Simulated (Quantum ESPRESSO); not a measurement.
## Electronic-structure run, with input and output: Tc (part 1 of 2)

Tc (P6₃/mmc, 2 atoms in the cell), computed with Kohn-Sham DFT of a periodic cell, PBE, GBRV 1.5 PBE, no spin polarisation (Quantum ESPRESSO 7.5).

The structure derives from an entry of the Crystallography Open Database.

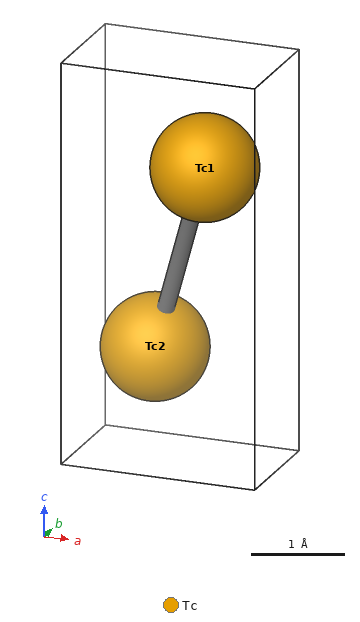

*The structure as given in the input (ball-and-stick view of the cell of the calculation, seen slightly off an axis; atoms are numbered from 1 in the order of the input). An atom can appear more than once, as a periodic image.*

Near neighbours in the periodic cell (some may lie outside the picture): Tc has 12 Tc at 2.71 to 2.74 Å.

## Summary

| quantity | value |
| --- | --- |
| outcome | converged |
| space group (tolerance 0.01 Å) | P6₃/mmc (194) |
| electrons treated | 30 |
| free energy | −4742.3508 eV |
| Fermi energy | 22.699 eV |
| gap on the k-point mesh | none (metallic) |
| pressure | 2.46 GPa |
| largest force (length of the vector) | under 0.001 eV/Å |
| hardware | 1 thread of AMD EPYC (Zen 3), 24 GiB of memory available, shared host |
| wall time | 29 s |
| peak memory | 0.13 GiB |

Notes on the run: negative rho.

## Input
```
&CONTROL
  calculation = 'scf'
  prefix = 'pwscf'
  outdir = './tmp'
  pseudo_dir = './pseudo'
  tprnfor = .true.
  tstress = .true.
  disk_io = 'low'
/
&SYSTEM
  ibrav = 0
  celldm(1) = 8
  nat = 2
  ntyp = 1
  ecutwfc = 45
  ecutrho = 360
  nbnd = 22
  occupations = 'smearing'
  smearing = 'fd'
  degauss = 0.00367493
/
&ELECTRONS
  conv_thr = 4d-10
  electron_maxstep = 120
  mixing_beta = 0.5
/
ATOMIC_SPECIES
Tc    97.9072 tc_pbe_v1.uspp.F.UPF
CELL_PARAMETERS alat
  0.6472311976843   0.0000000000000   0.0000000000000
 -0.3236155988422   0.5605186593237   0.0000000000000
  0.0000000000000   0.0000000000000   1.0388769370130
ATOMIC_POSITIONS crystal
Tc     0.6666666667    0.3333333333    0.7500000000
Tc     0.3333333333    0.6666666667    0.2500000000
K_POINTS automatic
11 11 6 0 0 0
```

## File bands.in
```
&CONTROL
  calculation = 'bands'
  prefix = 'pwscf'
  outdir = './tmp'
  pseudo_dir = './pseudo'
  disk_io = 'low'
  verbosity = 'high'
/
&SYSTEM
  ibrav = 0
  celldm(1) = 8
  nat = 2
  ntyp = 1
  ecutwfc = 45
  ecutrho = 360
  nbnd = 22
  occupations = 'smearing'
  smearing = 'fd'
  degauss = 0.00367493
/
&ELECTRONS
  conv_thr = 1d-08
  electron_maxstep = 120
  mixing_beta = 0.5
  diago_full_acc = .true.
  startingwfc = 'random'
/
ATOMIC_SPECIES
Tc    97.9072 tc_pbe_v1.uspp.F.UPF
CELL_PARAMETERS alat
  0.6472311976843   0.0000000000000   0.0000000000000
 -0.3236155988422   0.5605186593237   0.0000000000000
  0.0000000000000   0.0000000000000   1.0388769370130
ATOMIC_POSITIONS crystal
Tc     0.6666666667    0.3333333333    0.7500000000
Tc     0.3333333333    0.6666666667    0.2500000000
K_POINTS crystal
60
 0.0000000000  0.0000000000  0.0000000000 1
 0.0714285714  0.0000000000  0.0000000000 1
 0.1428571429  0.0000000000  0.0000000000 1
 0.2142857143  0.0000000000  0.0000000000 1
 0.2857142857  0.0000000000  0.0000000000 1
 0.3571428571  0.0000000000  0.0000000000 1
 0.4285714286  0.0000000000  0.0000000000 1
 0.5000000000  0.0000000000  0.0000000000 1
 0.4583333333  0.0833333333  0.0000000000 1
 0.4166666667  0.1666666667  0.0000000000 1
 0.3750000000  0.2500000000  0.0000000000 1
 0.3333333333  0.3333333333  0.0000000000 1
 0.2962962963  0.2962962963  0.0000000000 1
 0.2592592593  0.2592592593  0.0000000000 1
 0.2222222222  0.2222222222  0.0000000000 1
 0.1851851852  0.1851851852  0.0000000000 1
 0.1481481481  0.1481481481  0.0000000000 1
 0.1111111111  0.1111111111  0.0000000000 1
 0.0740740741  0.0740740741  0.0000000000 1
 0.0370370370  0.0370370370  0.0000000000 1
 0.0000000000  0.0000000000  0.0000000000 1
 0.0000000000  0.0000000000  0.1250000000 1
 0.0000000000  0.0000000000  0.2500000000 1
 0.0000000000  0.0000000000  0.3750000000 1
 0.0000000000  0.0000000000  0.5000000000 1
 0.0625000000  0.0000000000  0.5000000000 1
 0.1250000000  0.0000000000  0.5000000000 1
 0.1875000000  0.0000000000  0.5000000000 1
 0.2500000000  0.0000000000  0.5000000000 1
 0.3125000000  0.0000000000  0.5000000000 1
 0.3750000000  0.0000000000  0.5000000000 1
 0.4375000000  0.0000000000  0.5000000000 1
 0.5000000000  0.0000000000  0.5000000000 1
 0.4666666667  0.0666666667  0.5000000000 1
 0.4333333333  0.1333333333  0.5000000000 1
 0.4000000000  0.2000000000  0.5000000000 1
 0.3666666667  0.2666666667  0.5000000000 1
 0.3333333333  0.3333333333  0.5000000000 1
 0.3030303030  0.3030303030  0.5000000000 1
 0.2727272727  0.2727272727  0.5000000000 1
 0.2424242424  0.2424242424  0.5000000000 1
 0.2121212121  0.2121212121  0.5000000000 1
 0.1818181818  0.1818181818  0.5000000000 1
 0.1515151515  0.1515151515  0.5000000000 1
 0.1212121212  0.1212121212  0.5000000000 1
 0.0909090909  0.0909090909  0.5000000000 1
 0.0606060606  0.0606060606  0.5000000000 1
 0.0303030303  0.0303030303  0.5000000000 1
 0.0000000000  0.0000000000  0.5000000000 1
 0.5000000000  0.0000000000  0.5000000000 1
 0.5000000000  0.0000000000  0.4000000000 1
 0.5000000000  0.0000000000  0.3000000000 1
 0.5000000000  0.0000000000  0.2000000000 1
 0.5000000000  0.0000000000  0.1000000000 1
 0.5000000000  0.0000000000  0.0000000000 1
 0.3333333333  0.3333333333  0.0000000000 1
 0.3333333333  0.3333333333  0.1250000000 1
 0.3333333333  0.3333333333  0.2500000000 1
 0.3333333333  0.3333333333  0.3750000000 1
 0.3333333333  0.3333333333  0.5000000000 1
```

Command:
```bash
OMP_NUM_THREADS=1 pw.x -in pw.in > pw.out
OMP_NUM_THREADS=1 pw.x -in bands.in > bands.out
```

## What the program printed
```
This program is part of the open-source Quantum ESPRESSO suite
     for quantum simulation of materials; please cite
         "P. Giannozzi et al., J. Phys.:Condens. Matter 21 395502 (2009);
         "P. Giannozzi et al., J. Phys.:Condens. Matter 29 465901 (2017);
         "P. Giannozzi et al., J. Chem. Phys. 152 154105 (2020);
          URL
     in publications or presentations arising from this work. More details at

     Message from routine setup:
     using ibrav=0 with symmetry is DISCOURAGED, use correct ibrav instead

     G-vector sticks info
     --------------------
     sticks:   dense  smooth     PW     G-vecs:    dense   smooth      PW
     Sum         673     337    109                22299     7847    1413

     Using Slab Decomposition

     bravais-lattice index     =            0
     lattice parameter (alat)  =       8.0000  a.u.
     unit-cell volume          =     192.9672 (a.u.)^3
     number of atoms/cell      =            2
     number of atomic types    =            1
     number of electrons       =        30.00
     number of Kohn-Sham states=           22
     kinetic-energy cutoff     =      45.0000  Ry
     charge density cutoff     =     360.0000  Ry
     scf convergence threshold =      4.0E-10
     mixing beta               =       0.5000
     number of iterations used =            8  plain     mixing
     Exchange-correlation= SLA  PW   PBE  PBE
                           (   1   4   3   4   0   0   0)

     celldm(1)=   8.000000  celldm(2)=   0.000000  celldm(3)=   0.000000
     celldm(4)=   0.000000  celldm(5)=   0.000000  celldm(6)=   0.000000

     crystal axes: (cart. coord. in units of alat)
               a(1) = (   0.647231   0.000000   0.000000 )
               a(2) = (  -0.323616   0.560519   0.000000 )
               a(3) = (   0.000000   0.000000   1.038877 )

     reciprocal axes: (cart. coord. in units 2 pi/alat)
               b(1) = (  1.545043  0.892031 -0.000000 )
               b(2) = (  0.000000  1.784062  0.000000 )
               b(3) = (  0.000000 -0.000000  0.962578 )

     PseudoPot. # 1 for Tc read from file:
     tc_pbe_v1.uspp.F.UPF
     Pseudo is Ultrasoft + core correction, Zval = 15.0
     Generated by new atomic code, or converted to UPF format
     Using radial grid of  965 points,  6 beta functions with:
                l(1) =   0
                l(2) =   0
                l(3) =   1
                l(4) =   1
                l(5) =   2
                l(6) =   2
     Q(r) pseudized with  8 coefficients,  rinner =    1.300   1.300   1.300
                                                       1.300   1.300

     atomic species   valence    mass     pseudopotential
     Tc               15.00    97.90720     Tc( 1.00)

     24 Sym. Ops., with inversion, found (12 have fractional translation)

   Cartesian axes

     site n.     atom                  positions (alat units)
         1        Tc     tau(   1) = (   0.3236156   0.1868396   0.7791577  )
         2        Tc     tau(   2) = (  -0.0000000   0.3736791   0.2597192  )

     number of k points=    64  Fermi-Dirac smearing, width (Ry)=  0.0037
                       cart. coord. in units 2pi/alat
        k(    1) = (   0.0000000   0.0000000   0.0000000), wk =   0.0027548
        k(    2) = (   0.0000000   0.0000000   0.1604297), wk =   0.0055096
        k(    3) = (   0.0000000   0.0000000   0.3208593), wk =   0.0055096
        k(    4) = (   0.0000000   0.0000000  -0.4812890), wk =   0.0027548
        k(    5) = (   0.0000000   0.1621874   0.0000000), wk =   0.0165289
        k(    6) = (   0.0000000   0.1621874   0.1604297), wk =   0.0330579
        k(    7) = (   0.0000000   0.1621874   0.3208593), wk =   0.0330579
        k(    8) = (   0.0000000   0.1621874  -0.4812890), wk =   0.0165289
        k(    9) = (   0.0000000   0.3243749   0.0000000), wk =   0.0165289
        k(   10) = (   0.0000000   0.3243749   0.1604297), wk =   0.0330579
        k(   11) = (   0.0000000   0.3243749   0.3208593), wk =   0.0330579
        k(   12) = (   0.0000000   0.3243749  -0.4812890), wk =   0.0165289
        k(   13) = (   0.0000000   0.4865623   0.0000000), wk =   0.0165289
        k(   14) = (   0.0000000   0.4865623   0.1604297), wk =   0.0330579
        k(   15) = (   0.0000000   0.4865623   0.3208593), wk =   0.0330579
        k(   16) = (   0.0000000   0.4865623  -0.4812890), wk =   0.0165289
        k(   17) = (   0.0000000   0.6487498   0.0000000), wk =   0.0165289
        k(   18) = (   0.0000000   0.6487498   0.1604297), wk =   0.0330579
        k(   19) = (   0.0000000   0.6487498   0.3208593), wk =   0.0330579
        k(   20) = (   0.0000000   0.6487498  -0.4812890), wk =   0.0165289
        k(   21) = (   0.0000000   0.8109372   0.0000000), wk =   0.0165289
        k(   22) = (   0.0000000   0.8109372   0.1604297), wk =   0.0330579
        k(   23) = (   0.0000000   0.8109372   0.3208593), wk =   0.0330579
        k(   24) = (   0.0000000   0.8109372  -0.4812890), wk =   0.0165289
        k(   25) = (   0.1404585   0.2432812   0.0000000), wk =   0.0165289
        k(   26) = (   0.1404585   0.2432812   0.1604297), wk =   0.0330579
        k(   27) = (   0.1404585   0.2432812   0.3208593), wk =   0.0330579
        k(   28) = (   0.1404585   0.2432812  -0.4812890), wk =   0.0165289
        k(   29) = (   0.1404585   0.4054686   0.0000000), wk =   0.0330579
        k(   30) = (   0.1404585   0.4054686   0.1604297), wk =   0.0661157
        k(   31) = (   0.1404585   0.4054686   0.3208593), wk =   0.0661157
        k(   32) = (   0.1404585   0.4054686  -0.4812890), wk =   0.0330579
        k(   33) = (   0.1404585   0.5676561   0.0000000), wk =   0.0330579
        k(   34) = (   0.1404585   0.5676561   0.1604297), wk =   0.0661157
        k(   35) = (   0.1404585   0.5676561   0.3208593), wk =   0.0661157
        k(   36) = (   0.1404585   0.5676561  -0.4812890), wk =   0.0330579
        k(   37) = (   0.1404585   0.7298435   0.0000000), wk =   0.0330579
        k(   38) = (   0.1404585   0.7298435   0.1604297), wk =   0.0661157
        k(   39) = (   0.1404585   0.7298435   0.3208593), wk =   0.0661157
        k(   40) = (   0.1404585   0.7298435  -0.4812890), wk =   0.0330579
        k(   41) = (   0.1404585   0.8920310   0.0000000), wk =   0.0165289
        k(   42) = (   0.1404585   0.8920310   0.1604297), wk =   0.0330579
        k(   43) = (   0.1404585   0.8920310   0.3208593), wk =   0.0330579
        k(   44) = (   0.1404585   0.8920310  -0.4812890), wk =   0.0165289
        k(   45) = (   0.2809169   0.4865623   0.0000000), wk =   0.0165289
        k(   46) = (   0.2809169   0.4865623   0.1604297), wk =   0.0330579
        k(   47) = (   0.2809169   0.4865623   0.3208593), wk =   0.0330579
        k(   48) = (   0.2809169   0.4865623  -0.4812890), wk =   0.0165289
        k(   49) = (   0.2809169   0.6487498   0.0000000), wk =   0.0330579
        k(   50) = (   0.2809169   0.6487498   0.1604297), wk =   0.0661157
        k(   51) = (   0.2809169   0.6487498   0.3208593), wk =   0.0661157
        k(   52) = (   0.2809169   0.6487498  -0.4812890), wk =   0.0330579
        k(   53) = (   0.2809169   0.8109372   0.0000000), wk =   0.0330579
        k(   54) = (   0.2809169   0.8109372   0.1604297), wk =   0.0661157
        k(   55) = (   0.2809169   0.8109372   0.3208593), wk =   0.0661157
        k(   56) = (   0.2809169   0.8109372  -0.4812890), wk =   0.0330579
        k(   57) = (   0.4213754   0.7298435   0.0000000), wk =   0.0165289
        k(   58) = (   0.4213754   0.7298435   0.1604297), wk =   0.0330579
        k(   59) = (   0.4213754   0.7298435   0.3208593), wk =   0.0330579
        k(   60) = (   0.4213754   0.7298435  -0.4812890), wk =   0.0165289
        k(   61) = (   0.4213754   0.8920310   0.0000000), wk =   0.0165289
        k(   62) = (   0.4213754   0.8920310   0.1604297), wk =   0.0330579
        k(   63) = (   0.4213754   0.8920310   0.3208593), wk =   0.0330579
        k(   64) = (   0.4213754   0.8920310  -0.4812890), wk =   0.0165289

     Dense  grid:    22299 G-vectors     FFT dimensions: (  32,  32,  54)

     Smooth grid:     7847 G-vectors     FFT dimensions: (  24,  24,  36)

     Check: negative core charge=   -0.000053

     Initial potential from superposition of free atoms

     starting charge      27.9999, renormalised to      30.0000

     negative rho (up, down):  2.686E-01 0.000E+00
     Starting wfcs are   26 randomized atomic wfcs

     Self-consistent Calculation

     iteration #  1     ecut=    45.00 Ry     beta= 0.50
     Davidson diagonalization with overlap
     ethr =  1.00E-02,  avg # of iterations =  4.0

     negative rho (up, down):  2.645E-01 0.000E+00

     total energy              =    -348.17847031 Ry
     estimated scf accuracy    <       2.00824725 Ry

     iteration #  2     ecut=    45.00 Ry     beta= 0.50
     Davidson diagonalization with overlap
     ethr =  6.69E-03,  avg # of iterations =  2.0

     negative rho (up, down):  2.656E-01 0.000E+00

     total energy              =    -348.55288036 Ry
     estimated scf accuracy    <       0.00402612 Ry

     iteration #  3     ecut=    45.00 Ry     beta= 0.50
     Davidson diagonalization with overlap
     ethr =  1.34E-05,  avg # of iterations =  5.1

     negative rho (up, down):  2.646E-01 0.000E+00

     total energy              =    -348.55568114 Ry
     estimated scf accuracy    <       0.00175777 Ry

     iteration #  4     ecut=    45.00 Ry     beta= 0.50
     Davidson diagonalization with overlap
     ethr =  5.86E-06,  avg # of iterations =  2.1

     negative rho (up, down):  2.644E-01 0.000E+00

     total energy              =    -348.55612222 Ry
     estimated scf accuracy    <       0.00110283 Ry

     iteration #  5     ecut=    45.00 Ry     beta= 0.50
     Davidson diagonalization with overlap
     ethr =  3.68E-06,  avg # of iterations =  2.0

     negative rho (up, down):  2.643E-01 0.000E+00

     total energy              =    -348.55635430 Ry
     estimated scf accuracy    <       0.00000205 Ry

     iteration #  6     ecut=    45.00 Ry     beta= 0.50
     Davidson diagonalization with overlap
     ethr =  6.85E-09,  avg # of iterations =  3.4

     negative rho (up, down):  2.642E-01 0.000E+00

     total energy              =    -348.55635469 Ry
     estimated scf accuracy    <       0.00000111 Ry

     iteration #  7     ecut=    45.00 Ry     beta= 0.50
     Davidson diagonalization with overlap
     ethr =  3.69E-09,  avg # of iterations =  2.0

     negative rho (up, down):  2.642E-01 0.000E+00

     total energy              =    -348.55635491 Ry
     estimated scf accuracy    <          8.0E-09 Ry

     iteration #  8     ecut=    45.00 Ry     beta= 0.50
     Davidson diagonalization with overlap
     ethr =  2.66E-11,  avg # of iterations =  3.0

     negative rho (up, down):  2.642E-01 0.000E+00

     total energy              =    -348.55635491 Ry
     estimated scf accuracy    <          3.7E-09 Ry

     iteration #  9     ecut=    45.00 Ry     beta= 0.50
     Davidson diagonalization with overlap
     ethr =  1.23E-11,  avg # of iterations =  2.0

     negative rho (up, down):  2.642E-01 0.000E+00

     End of self-consistent calculation

          k = 0.0000 0.0000 0.0000 (   989 PWs)   bands (ev):

   -44.1229 -43.8824 -16.7280 -15.6241 -15.6241 -15.4382 -15.4382 -15.3955
    15.4001  17.2837  21.1570  21.1570  21.2190  21.8735  21.8735  22.5910
    22.5910  24.3782  25.2467  25.2467  33.7807  36.9312

          k = 0.0000 0.0000 0.1604 (  1002 PWs)   bands (ev):

   -44.1071 -43.8989 -16.6434 -15.6118 -15.6118 -15.4899 -15.4508 -15.4508
    15.7022  17.3733  21.0259  21.0259  21.0628  21.7001  21.7001  22.9745
    22.9745  23.5335  25.2559  25.2559  34.9252  36.4063

          k = 0.0000 0.0000 0.3209 (  1014 PWs)   bands (ev):

   -44.0637 -43.9435 -16.4090 -15.7437 -15.5780 -15.5780 -15.4851 -15.4851
    16.4949  17.5283  20.7508  20.9176  20.9176  21.3360  21.3360  21.9210
    23.7705  23.7705  25.0998  25.0998  36.1353  37.1569

          k = 0.0000 0.0000-0.4813 (  1014 PWs)   bands (ev):

   -44.0039 -44.0039 -16.0812 -16.0812 -15.5317 -15.5317 -15.5317 -15.5317
    17.3178  17.3178  20.8232  20.8232  21.0275  21.0275  21.0275  21.0275
    24.5736  24.5736  24.5736  24.5736  36.5706  36.5706

          k = 0.0000 0.1622 0.0000 (   991 PWs)   bands (ev):

   -44.1077 -43.8757 -16.6945 -15.6999 -15.6487 -15.5162 -15.4489 -15.4096
    15.7078  17.5321  20.6303  21.4229  21.6255  21.7554  22.1210  22.1568
    22.3863  23.1328  25.3738  26.9920  33.7352  37.5321

          k = 0.0000 0.1622 0.1604 (   998 PWs)   bands (ev):

   -44.0925 -43.8916 -16.6156 -15.6848 -15.6355 -15.5725 -15.4624 -15.4559
    15.9978  17.6333  20.6425  21.2115  21.2482  21.3623  21.9300  22.5762
    22.8400  23.0607  25.3503  26.4389  34.9032  37.0040

          k = 0.0000 0.1622 0.3209 (   998 PWs)   bands (ev):

   -44.0506 -43.9346 -16.3977 -15.7868 -15.6415 -15.5992 -15.5200 -15.4993
    16.7672  17.8188  20.5977  20.6960  20.7827  21.1241  21.5597  21.9543
    23.6810  23.8005  25.1215  25.5978  36.7066  37.0920

          k = 0.0000 0.1622-0.4813 (   994 PWs)   bands (ev):

   -43.9929 -43.9929 -16.0944 -16.0944 -15.5828 -15.5828 -15.5494 -15.5494
    17.6037  17.6037  20.2852  20.2852  21.1882  21.1882  21.2417  21.2417
    24.5279  24.5279  24.7453  24.7453  37.0286  37.0286

          k = 0.0000 0.3244 0.0000 (   995 PWs)   bands (ev):
```
